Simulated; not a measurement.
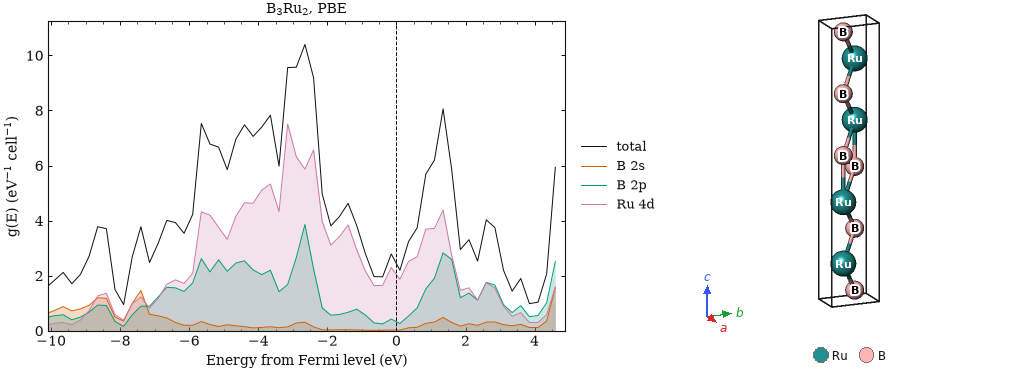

Write a caption that states what the plot shows.

Density of states of B3Ru2, space group P6_3/mmc, 10 atoms in the cell, beside the structure. DFT with PBE, PAW plane waves, no spin polarisation, 13×13×3 k mesh. Energies are counted from the Fermi level. The partial curves are projected on Löwdin-orthogonalised atomic shells.

It is a metal. The density of states at the Fermi level is about 2.5 per eV and cell (mean within 0.25 eV), or 0.25 per atom. By projected weight, the states within 0.3 eV of the Fermi level are Ru 4d (85 %) and B 2p (15 %). Over the range shown, the centre of the Ru 4d weight lies 2.5 eV below the Fermi level, and about 70 % of the shell is filled. The tallest peak in the window is at −2.7 eV; by projected weight it is Ru 4d (55 %) and B 2p (35 %).

The atoms aren't at rest in this cell (largest force 0.6 eV/Å), so the relaxed material can differ. The cell is at −9 GPa in this functional.

The run behind this (10 atoms in its input) took 82 s of wall time on one thread (processor not recorded). The program was a development build.
